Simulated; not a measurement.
# GaAs: LAPW beside PAW

Does the method matter for GaAs? The same cell, functional and mesh are run with LAPW, all electrons, frozen-core PAW and all-electron PAW on datasets made for the crystal.

Program: an electronic-structure code. Level of theory: DFT PBE, scalar-relativistic. These are calculated values, not measurements.

**Measured values to compare with.**

From “Evidence of valence band perturbations in GaAsN/GaAs(001): A combined variable-angle spectroscopic ellipsometry and modulated photoreflectance investigation”, 2008, arxiv:0805.2212, for a bulk crystal of GaAs at 300 K: band gap 1.412 ± 0.01 eV (direct); band gap 1.418 ± 0.005 eV (direct).

The runs below are set against these values where they give the same quantity.

## 1. The system as given

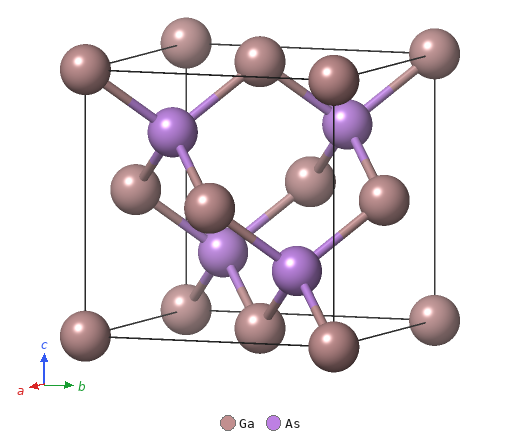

Start, viewed slightly off an axis; gallium pink, arsenic purple. Atoms on the faces are drawn again on the opposite ones. The cell drawn here is the conventional one.

As a file:

```
CELL_PARAMETERS angstrom
0.00000 2.82685 2.82685
2.82685 0.00000 2.82685
2.82685 2.82685 0.00000
ATOMIC_POSITIONS crystal
Ga 0.00000 0.00000 0.00000
As 0.75000 0.75000 0.75000
```

Structure: COD 9008845, as refined from experiment and not relaxed.

Atoms are numbered in the order of the input: Ga1, As2.

## 2. LAPW, all electrons

input.yaml

```yaml
crystal:
  lattice:
    - [0.0, 2.82685, 2.82685]
    - [2.82685, 0.0, 2.82685]
    - [2.82685, 2.82685, 0.0]
  atoms:
    - { symbol: Ga, position: [0.0, 0.0, 0.0] }
    - { symbol: As, position: [0.75, 0.75, 0.75] }
kpoints:
  mp_grid: { grid: [10, 10, 10] }
  band_path:
    path:
      - [0.0, 0.0, 0.0]
      - [-0.5, -0.5, 0.0]
      - [-0.375, -0.375, 0.25]
      - [-0.375, 0.0, 0.375]
      - [0.0, 0.0, 0.0]
      - [0.0, 0.0, 0.5]
      - [-0.5, -0.25, 0.25]
      - [-0.5, -0.5, 0.0]
    npoints: 8
scf:
  occupations: { method: fermi_dirac, width: 0.08 }
hamiltonian:
  xc: pbe
  pseudopotentials: { kind: all_electron, lapw: { basis_error: 0.001 } }
output:
  forces: true
  stress: true
  eigenvalues: true
  populations: true
  dos: { projected: true, de: 0.2, e_range: [-14, 8] }
```

Output:

```text
Ga: projections on atomic orbitals take those of the free atom 1s2 2s2 2p6 3s2 3p6 3d10 4s2 4p1, of charge +0.00 (hamiltonian.pseudopotentials.projection_atoms)
As: projections on atomic orbitals take those of the free atom 1s2 2s2 2p6 3s2 3p6 3d10 4s2 4p3, of charge +0.00 (hamiltonian.pseudopotentials.projection_atoms)
LAPW: plane waves up to 9.105 Å⁻¹, error target 1.0e-3 eV per atom; small_component_spin mean_spin; Ga in spheres of 1.234 Å, 21 of its electrons in bands, Dirac shells []; As in spheres of 1.214 Å, 23 of its electrons in bands, Dirac shells []
Engine: dft
Pseudopotentials: kind: all_electron
Pseudopotential: Ga, LAPW, valence charge 21, Koelling and Harmon's equation, gaussian nucleus
Pseudopotential: As, LAPW, valence charge 23, Koelling and Harmon's equation, gaussian nucleus
Functional definition: PBE
  parameter kappa = 0.804
  parameter beta = 0.06672455060314922
  exchange = pbe_x(kappa = kappa, mu = beta*pi^2/3)
  correlation = pbe_c(beta = beta)
Crystal: 2 atoms, lattice volume = 45.179 Å³
Basis set: ecut = 315.8813583527666 eV, 561 PW (Γ), exchange–correlation at level 2
Bands: 27, of which v1, the nominal top of the filled ones, is band 22 counted from 1 (21 counted from 0)
Symmetry: 24 space group operations
Space group: F-43m (ITA 216), of the structure as read, at distance tolerance 3.6e-5 Å
k-points: 47 of 1000 (time reversal used)
Non-local potential: Ga, projectors of the file, none
Non-local potential: As, projectors of the file, none
Initial density: superposition of atomic densities (chi_scale 0.1, normalization cell, long waves kept (reshape's long-wave potential 0.00 eV rms))
Initial wavefunctions: plane waves of lowest kinetic energy (no species holds an atomic orbital)
Functional: x = pbe(κ = 0.804, μ = 0.2195149727645171), c = pbe(β = 0.06672455060314922)
iter 1 solved again at ethr=1.31e-3 eV; its pass at ethr=1.00e-1 eV (dr2=5.74e-1 eV) is discarded
SCF iter   1: F=—  HF=-114424.611678 eV  |F-HF|=—  |Δ(HF+E_count)|=         —  Δρ=3.05e-2  dr2=5.76e-1  ethr=1.31e-3  ⟨swp⟩=2.0  Hψ=7823  notcnv=0
preconditioner: auto → none  [insulator: Δε(μ)=0.701 eV  Ē_g=15.930 eV  σ=0.080 eV  W_gap=0.96  n_scr=14 (ndim 8)  ℏωp=23.4 eV  f_vac=0.115  D(μ)=0.00/eV (n_scr^D=0)  ε∞_Penn≈3.2]
SCF iter   2: F=—  HF=-114424.471156 eV  |F-HF|=—  |Δ(HF+E_count)|=   1.41e-1  Δρ=1.21e-2  dr2=6.36e-2  ethr=1.31e-3  ⟨swp⟩=2.1  Hψ=3764  notcnv=0
SCF iter   3: F=—  HF=-114424.458215 eV  |F-HF|=—  |Δ(HF+E_count)|=   1.29e-2  Δρ=5.46e-3  dr2=1.27e-2  ethr=1.44e-4  ⟨swp⟩=2.0  Hψ=3572  notcnv=0
iter 4 solved again at ethr=1.03e-6 eV; its pass at ethr=2.88e-5 eV (dr2=4.55e-4 eV) is discarded
SCF iter   4: F=—  HF=-114424.454596 eV  |F-HF|=—  |Δ(HF+E_count)|=         —  Δρ=1.07e-3  dr2=4.54e-4  ethr=1.03e-6  ⟨swp⟩=2.0  Hψ=6146  notcnv=0
the basis was enlarged: its passes take 130.7 KiB over the memory plan, 1 of 1 planned eigensolver slots
SCF iter   5: F=—  HF=-114424.454524 eV  |F-HF|=—  |Δ(HF+E_count)|=   7.16e-5  Δρ=2.14e-4  dr2=1.23e-5  ethr=1.03e-6  ⟨swp⟩=2.8  Hψ=3578  notcnv=0
SCF iter   6: F=—  HF=-114424.454542 eV  |F-HF|=—  |Δ(HF+E_count)|=   1.79e-5  Δρ=8.30e-5  dr2=2.33e-6  ethr=2.79e-8  ⟨swp⟩=3.0  Hψ=3697  notcnv=0
SCF iter   7: F=-114424.454547 eV  HF=-114424.454547 eV  |F-HF|=1.75e-7  |Δ(HF+E_count)|=   5.31e-6  Δρ=1.38e-5  dr2=7.31e-8  ethr=5.29e-9  ⟨swp⟩=3.0  Hψ=3719  notcnv=0
SCF 1 converged in 7 iterations: F = -114424.454547 eV  dr2 = 7.31e-8
NSCF: frozen V_eff on 57 k-points
SCF converged after 7 iterations
Free energy (F): -114424.454547 eV
Harris-Foulkes:  -114424.454547 eV  (|F-HF|=1.75e-7)
Internal energy: -114424.454395 eV  (E = F + TS)
E sigma→0 (E₀):  -114424.454471 eV
Entropy (-TS):   -0.000152 eV (-0.076 meV/atom)
Fermi energy:    9.691714 eV
--- Per-component energies (eV) ---
  E_band       = -2120.948651
  E_kinetic    = 116839.791099
  E_xc         = -4342.499311
  E_electrostatic = -226921.746183  (all electrons and nuclei)
  E_smearing   = -0.000152  (= −TS)
  E_closure    = 0.000000  (closes the sum)
  E_atoms      = -114416.203472  (free atoms, spherical and without spin; not in F)
  Σ components = -114424.454547   (vs F -114424.454547, Δ=0.00e0)
  Basis errors (estimates in eV, not in F): energy 4.3e-4 per atom: plane waves 4.0e-4 (2.3e-4 summed), levels above the bands 4.5e-47, relativity 3.2e-8, radial functions 3.4e-5, core shells 6.6e-11; eigenvalues (radial functions only) 8.5e-7; not estimated: angular momenta, meshes, grids; target (lapw.basis_error) 1.0e-3; muffin-tin radii Ga 1.234 Å, As 1.214 Å
--- Forces (eV/Å), atoms counted from 1 ---
  atom   1  Ga     0.00000000    -0.00000000     0.00000000
  atom   2  As    -0.00000000     0.00000000     0.00000000
  max |Σ_I F_I| component: 1.27e-17 eV/Å
--- Stress (GPa, compression-positive) ---
        3.293565       0.000000       0.000000
        0.000000       3.293565       0.000000
        0.000000       0.000000       3.293565
  P = ⅓ Tr σ = 3.2936 GPa (32.936 kbar)
--- Band table (eV; the first three rows and the last of 47) ---
  k-point 0: bands = ["-175.3745", "-134.2550", "-118.7466", "-118.7466", "-118.7466", "-84.9865", "-84.9865", "-84.9865", "-25.7950", "-25.7950", "-25.7950", "-25.7855", "-25.7855", "-5.4233", "-5.4233", "-5.4233", "-5.3449", "-5.3449", "-3.3744", "9.3517", "9.3517", "9.3517", "9.8729", "13.0938", "13.0938", "13.0938", "16.9504"]
  k-point 1: bands = ["-175.3745", "-134.2550", "-118.7466", "-118.7466", "-118.7466", "-84.9865", "-84.9865", "-84.9865", "-25.7950", "-25.7949", "-25.7949", "-25.7855", "-25.7855", "-5.4325", "-5.4210", "-5.4210", "-5.3451", "-5.3451", "-3.2567", "7.8427", "9.1933", "9.1933", "10.8332", "13.3291", "13.3291", "13.3462", "17.5972"]
  k-point 2: bands = ["-175.3745", "-134.2550", "-118.7466", "-118.7466", "-118.7466", "-84.9865", "-84.9865", "-84.9865", "-25.7949", "-25.7947", "-25.7947", "-25.7854", "-25.7854", "-5.4547", "-5.4152", "-5.4152", "-5.3450", "-5.3450", "-2.9190", "6.0587", "8.8514", "8.8514", "10.9412", "13.7893", "13.7893", "14.5175", "18.3376"]
  k-point 46: bands = ["-175.3745", "-134.2550", "-118.7466", "-118.7466", "-118.7466", "-84.9865", "-84.9865", "-84.9865", "-25.7950", "-25.7941", "-25.7932", "-25.7857", "-25.7849", "-5.5252", "-5.3898", "-5.3788", "-5.3572", "-5.3399", "-0.8227", "2.7105", "5.8938", "6.0680", "13.2754", "13.3987", "15.6667", "16.0561", "20.4171"]
--- Löwdin populations: 2 sites ---
  site symbol       q [e]
     0     Ga     30.9545
     1     As     33.0060
  spilling = 0.000617 (of n_electrons = 64.000000)
```

Run time: 17 s. Hardware: 1 thread, shared host.

This run gives: pressure 3.29 GPa; gap 0.52 eV, direct at Γ.

At the corners of the path (eV, zero at the valence-band top):

| point | band 19 | band 20 | band 21 | band 22 | band 23 | band 24 | band 25 |
| --- | --- | --- | --- | --- | --- | --- | --- |
| Γ | -12.73 | 0.00 | 0.00 | 0.00 | 0.52 | 3.74 | 3.74 |
| X | -10.23 | -6.81 | -2.67 | -2.67 | 1.47 | 1.66 | 10.18 |
| U | -10.26 | -6.62 | -3.85 | -2.25 | 1.97 | 4.64 | 7.96 |
| K | -10.26 | -6.62 | -3.85 | -2.25 | 1.97 | 4.64 | 7.96 |
| Γ | -12.73 | 0.00 | 0.00 | 0.00 | 0.52 | 3.74 | 3.74 |
| L | -10.96 | -6.63 | -1.14 | -1.14 | 1.01 | 4.65 | 4.65 |
| W | -10.17 | -6.62 | -3.53 | -3.34 | 4.63 | 4.72 | 5.42 |
| X | -10.23 | -6.81 | -2.67 | -2.67 | 1.47 | 1.66 | 10.18 |

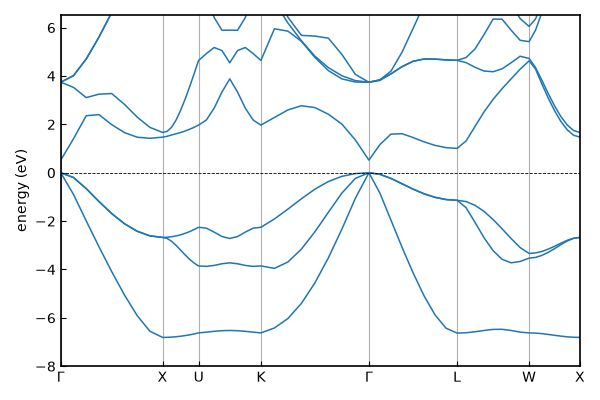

The leg U–K joins two equivalent points. Bands along the path, counted from its valence-band top.

States per cell, counted by energy window (eV from the valence-band top, on a grid of 0.20 eV):

| from | to | total | As 4p | Ga 4p | Ga 4s | As 4s |
| --- | --- | --- | --- | --- | --- | --- |
| -10 | -9 | 0.00 | 0.00 | 0.00 | 0.00 | 0.00 |
| -9 | -8 | 0.00 | 0.00 | 0.00 | 0.00 | 0.00 |
| -8 | -7 | 0.00 | 0.00 | 0.00 | 0.00 | 0.00 |
| -7 | -6 | 1.14 | 0.51 | 0.08 | 0.49 | 0.05 |
| -6 | -5 | 0.47 | 0.21 | 0.04 | 0.16 | 0.05 |
| -5 | -4 | 0.22 | 0.10 | 0.02 | 0.06 | 0.03 |
| -4 | -3 | 1.05 | 0.60 | 0.35 | 0.06 | 0.03 |
| -3 | -2 | 1.50 | 0.93 | 0.49 | 0.05 | 0.02 |
| -2 | -1 | 1.30 | 0.89 | 0.37 | 0.02 | 0.01 |
| -1 | 0 | 0.33 | 0.25 | 0.07 | 0.00 | 0.00 |
| 0 | 1 | 0.00 | 0.00 | 0.00 | 0.00 | 0.00 |
| 1 | 2 | 0.36 | 0.07 | 0.11 | 0.09 | 0.06 |
| 2 | 3 | 1.55 | 0.43 | 0.45 | 0.37 | 0.17 |
| 3 | 4 | 0.80 | 0.20 | 0.32 | 0.12 | 0.07 |
| 4 | 5 | 1.51 | 0.35 | 0.78 | 0.09 | 0.06 |

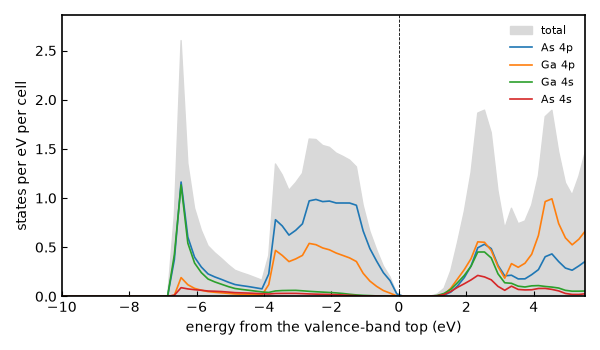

Density of states, total and projected.

## 3. Frozen-core PAW

input.yaml, as its differences from that of step 2:

```diff
@@ -25,3 +25,3 @@
   xc: pbe
-  pseudopotentials: { kind: all_electron, lapw: { basis_error: 0.001 } }
+  pseudopotentials: { kind: paw }
 output:
@@ -30,3 +30,5 @@
   eigenvalues: true
+  efg: { contact_densities: true }
   populations: true
+  bader: true
   dos: { projected: true, de: 0.2, e_range: [-14, 8] }
```

Output:

```text
Engine: dft
Pseudopotentials: kind: paw
Pseudopotential: Ga, paw, valence charge 13, recommended cutoff 420 eV (normal)
Pseudopotential: As, paw, valence charge 15, recommended cutoff 420 eV (normal)
Functional definition: PBE
  parameter kappa = 0.804
  parameter beta = 0.06672455060314922
  exchange = pbe_x(kappa = kappa, mu = beta*pi^2/3)
  correlation = pbe_c(beta = beta)
Crystal: 2 atoms, lattice volume = 45.179 Å³
Basis set: ecut = 420 eV, 893 PW (Γ), exchange–correlation on 54×54×54 points (8 copies of the dense FFT grid, shifted against one another)
Bands: 18, of which v1, the nominal top of the filled ones, is band 14 counted from 1 (13 counted from 0)
Symmetry: 24 space group operations
Space group: F-43m (ITA 216), of the structure as read, at distance tolerance 3.6e-5 Å
k-points: 47 of 1000 (time reversal used)
Non-local potential: Ga, projectors of the file, l = 0: 2, l = 1: 2, l = 2: 3, l = 3: 1
Non-local potential: As, projectors of the file, l = 0: 2, l = 1: 2, l = 2: 3, l = 3: 1
PAW form: soft (Blöchl's): semilocal exchange-correlation on the pseudo side does not see the compensation charge
PAW one-centre angular grid: Ga, 590 points (default); XC on 64 Gauss nodes
PAW one-centre angular grid: As, 590 points (default); XC on 64 Gauss nodes
Initial density: superposition of atomic densities (neutral atoms: chi_scale 0, normalization atom), corrected by the library's trained network
Initial wavefunctions: pseudopotential atomic-orbital guess
Functional: x = pbe(κ = 0.804, μ = 0.2195149727645171), c = pbe(β = 0.06672455060314922)
SCF iter   1: F=—  HF=-8639.839030 eV  |F-HF|=—  |Δ(HF+E_count)|=         —  Δρ=1.83e-3  dr2=2.62e-3  ethr=1.77e-3  ⟨swp⟩=5.5  Hψ=4030  notcnv=0
preconditioner: auto → none  [insulator: Δε(μ)=0.507 eV  Ē_g=15.488 eV  σ=0.080 eV  W_gap=0.88  n_scr=14 (ndim 8)  ℏωp=23.4 eV  f_vac=0.086  D(μ)=0.00/eV (n_scr^D=0)  ε∞_Penn≈3.3]
SCF iter   2: F=—  HF=-8639.837892 eV  |F-HF|=—  |Δ(HF+E_count)|=   1.14e-3  Δρ=9.26e-4  dr2=3.51e-4  ethr=9.36e-6  ⟨swp⟩=2.0  Hψ=1645  notcnv=0
SCF iter   3: F=—  HF=-8639.837796 eV  |F-HF|=—  |Δ(HF+E_count)|=   9.64e-5  Δρ=2.83e-4  dr2=4.39e-5  ethr=1.25e-6  ⟨swp⟩=2.0  Hψ=1270  notcnv=0
SCF iter   4: F=—  HF=-8639.837819 eV  |F-HF|=—  |Δ(HF+E_count)|=   2.29e-5  Δρ=1.44e-4  dr2=1.28e-5  ethr=1.57e-7  ⟨swp⟩=2.2  Hψ=1234  notcnv=0
SCF iter   5: F=—  HF=-8639.837826 eV  |F-HF|=—  |Δ(HF+E_count)|=   7.17e-6  Δρ=4.04e-5  dr2=8.12e-7  ethr=4.58e-8  ⟨swp⟩=2.0  Hψ=1034  notcnv=0
SCF iter   6: F=-8639.837826 eV  HF=-8639.837826 eV  |F-HF|=1.35e-9  |Δ(HF+E_count)|=   5.90e-7  Δρ=5.48e-6  dr2=2.34e-8  ethr=3.57e-10  ⟨swp⟩=3.1  Hψ=3590  notcnv=0
SCF 1 converged in 6 iterations: F = -8639.837826 eV  dr2 = 2.34e-8
NSCF: frozen V_eff on 57 k-points
SCF converged after 6 iterations
Free energy (F): -8639.837826 eV
Harris-Foulkes:  -8639.837826 eV  (|F-HF|=1.35e-9)
Internal energy: -8639.837671 eV  (E = F + TS)
E sigma→0 (E₀):  -8639.837749 eV
Entropy (-TS):   -0.000156 eV (-0.078 meV/atom)
Fermi energy:    8.519966 eV
--- Per-component energies (eV) ---
  E_band       = -311.983208
  E_kinetic    = 219.478490
  E_local      = -3915.434551  (includes V_loc(G=0)·N_el)
  E_nonlocal   = -245.807661
  E_hartree    = 1973.391232
  E_xc         = -148.511607
  E_vxc        = -137.547619  (∫ρ·V_xc dr)
  E_paw        = -3824.225650  (= ΣΔE_a)
  E_vpaw       = -179.458974  (= ΣTr[D̂ρ^β])
  E_aug_tail   = -0.000138  (compensation charges beyond the density's cutoff)
  E_ewald      = -2698.727786
  E_smearing   = -0.000156  (= −TS)
  E_closure    = -0.000000  (closes the sum)
  Σ components = -8639.837826   (vs F -8639.837826, Δ=0.00e0)
--- Forces (eV/Å), atoms counted from 1 ---
  atom   1  Ga    -0.00000000     0.00000000     0.00000000
  atom   2  As     0.00000000    -0.00000000     0.00000000
  max |Σ_I F_I| component: 2.06e-16 eV/Å
--- Stress (GPa, compression-positive) ---
        3.290788      -0.000000      -0.000000
        0.000000       3.290788       0.000000
       -0.000000       0.000000       3.290788
  P = ⅓ Tr σ = 3.2908 GPa (32.908 kbar)
--- PAW observables at the nuclei: V_zz in 10²¹ V/m², potentials from the cell's mean, atoms counted from 1 ---
  atom   1  Ga V_zz =    -0.000000   η = 0.0000   by run symmetry: forbidden
            electrostatic potential = -4130.779133 V   contact ρ = 187418.935660 e/Å³
  atom   2  As V_zz =    -0.000000   η = 0.0000   by run symmetry: forbidden
            electrostatic potential = -4514.541507 V   contact ρ = 235493.061390 e/Å³
--- Band table (eV; the first three rows and the last of 47) ---
  k-point 0: bands = ["-26.9540", "-26.9540", "-26.9540", "-26.9442", "-26.9442", "-6.5977", "-6.5977", "-6.5977", "-6.5187", "-6.5187", "-4.5451", "8.1824", "8.1824", "8.1824", "8.6985", "11.9230", "11.9230", "11.9230"]
  k-point 1: bands = ["-26.9540", "-26.9539", "-26.9539", "-26.9442", "-26.9442", "-6.6068", "-6.5953", "-6.5953", "-6.5189", "-6.5189", "-4.4274", "6.6719", "8.0239", "8.0239", "9.6603", "12.1583", "12.1583", "12.1755"]
  k-point 2: bands = ["-26.9539", "-26.9537", "-26.9537", "-26.9442", "-26.9442", "-6.6290", "-6.5896", "-6.5896", "-6.5188", "-6.5188", "-4.0896", "4.8880", "7.6819", "7.6819", "9.7686", "12.6184", "12.6184", "13.3465"]
  k-point 46: bands = ["-26.9540", "-26.9531", "-26.9522", "-26.9444", "-26.9436", "-6.6996", "-6.5641", "-6.5531", "-6.5311", "-6.5138", "-1.9931", "1.5398", "4.7237", "4.8979", "12.1052", "12.2273", "14.4950", "14.8851"]
--- Löwdin populations: 2 sites ---
  site symbol       q [e]
     0     Ga     12.9473
     1     As     15.0115
  spilling = 0.001472 (of n_electrons = 28.000000)
--- Bader charges: 2 sites ---
  site symbol  charge [e]  shift [e]
     0     Ga      0.6837     0.0006
     1     As     -0.6837     0.0006
  estimated error of the sums over rays = 4.2e-4 e
```

It took 19 s on 1 thread, shared host.

Read from it: pressure 3.29 GPa; gap 0.52 eV, direct at Γ.

| atom | Bader charge (e) | basin volume (Å³) |
| --- | --- | --- |
| Ga1 | +0.68 | 17.04 |
| As2 | -0.68 | 28.13 |

## 4. All-electron PAW on datasets made for the crystal

input.yaml, as its differences from that of step 3:

```diff
@@ -25,3 +25,3 @@
   xc: pbe
-  pseudopotentials: { kind: paw }
+  pseudopotentials: { kind: all_electron, datasets: crystal }
 output:
@@ -31,4 +31 @@
   efg: { contact_densities: true }
-  populations: true
-  bader: true
-  dos: { projected: true, de: 0.2, e_range: [-14, 8] }
```

Output, cut to the lines that bear on the results:

```text
[...]
Pseudopotentials: kind: all_electron
Pseudopotential: Ga, paw, valence charge 13, recommended cutoff 220 eV (normal), Koelling and Harmon's equation, gaussian nucleus
Pseudopotential: As, paw, valence charge 15, recommended cutoff 220 eV (normal), Koelling and Harmon's equation, gaussian nucleus
Functional definition: PBE
[...]
Crystal: 2 atoms, lattice volume = 45.179 Å³
Basis set: ecut = 220 eV, 331 PW (Γ), exchange–correlation on 48×48×48 points (8 copies of the dense FFT grid, shifted against one another)
Bands: 13, of which v1, the nominal top of the filled ones, is band 9 counted from 1 (8 counted from 0)
Symmetry: 24 space group operations
Space group: F-43m (ITA 216), of the structure as read, at distance tolerance 3.6e-5 Å
k-points: 47 of 1000 (time reversal used)
[...]
  atom   1  Ga    -0.00000000     0.00000000     0.00000000
  atom   2  As     0.00000000    -0.00000000     0.00000000
[...]
--- Stress (GPa, compression-positive) ---
        3.292881       0.000000      -0.000000
       -0.000000       3.292881       0.000000
       -0.000000       0.000000       3.292881
  P = ⅓ Tr σ = 3.2929 GPa (32.929 kbar)
  It holds what live shells' own plane waves past their cutoff add
--- PAW observables at the nuclei: V_zz in 10²¹ V/m², potentials from the cell's mean, atoms counted from 1 ---
  atom   1  Ga V_zz =    -0.000000   η = 0.0000   by run symmetry: forbidden
            electrostatic potential = -4130.742435 V   contact ρ = 187488.636774 e/Å³
  atom   2  As V_zz =    -0.000000   η = 0.0000   by run symmetry: forbidden
            electrostatic potential = -4514.470745 V   contact ρ = 235564.382916 e/Å³
--- Band table (eV; the first three rows and the last of 47) ---
  k-point 0: bands = ["-5.4229", "-5.4229", "-5.4229", "-5.3445", "-5.3445", "-3.3743", "9.3518", "9.3518", "9.3518", "9.8732", "13.0939"]
[...]
```

Run time: 11 s. Hardware: 1 thread, shared host.

This run gives: pressure 3.29 GPa; gap 0.52 eV, direct at Γ.

| atom | contact density (e/Å³) |
| --- | --- |
| Ga1 | 187488.6 |
| As2 | 235564.4 |

## 5. Comparison

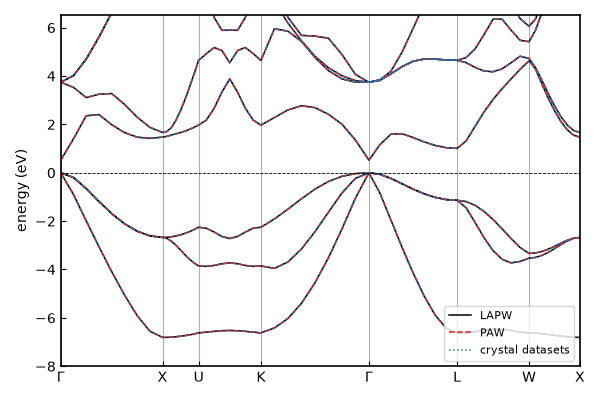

The leg U–K joins two equivalent points. Bands of 3 runs (LAPW; PAW; crystal datasets) drawn together, counted from each run's valence-band top.

| method | pressure (GPa) | gap (eV) | SCF cycles, all passes |
| --- | --- | --- | --- |
| LAPW | 3.29 | 0.52 | 7 |
| PAW | 3.29 | 0.52 | 6 |
| crystal datasets | 3.29 | 0.52 | 8 |

## 6. Outcome

| quantity | value |
| --- | --- |
| pressure | LAPW 3.29, PAW 3.29, crystal datasets 3.29 GPa |
| gap (LAPW) | 0.52 eV, direct at Γ |
| Bader charges (PAW) | Ga1 +0.68, As2 -0.68 e |

**Reading.** The pressure of 3.3 GPa pushes the cell to expand, with the atoms held in place. A gap opens: 0.52 eV, direct at Γ. It is the Kohn-Sham gap of a semilocal functional, which mostly lies below the gap found in experiment. Against the measured gap of GaAs, 1.412 eV (direct; 300 K; “Evidence of valence band perturbations in GaAsN/GaAs(001): A combined variable-angle spectroscopic ellipsometry and modulated photoreflectance investigation”, 2008, arxiv:0805.2212), the calculated 0.52 eV is off by -63.1 %. 3 values of this kind are on record (1.412 to 1.51 eV); this one was drawn at random among those near their median, those with a stated uncertainty first. Semilocal functionals fall short of gaps. The calculation has no temperature and no excitons, and leaves out spin-orbit coupling. The top eV of the valence band is mostly As 4p (75 % of the projected weight). The projection holds only the free atom's occupied shells (Ga 4s, Ga 4p, As 4s, As 4p in this range). In pressure, PAW differs from LAPW by less than 0.01 GPa and less than 0.01 eV in the gap.
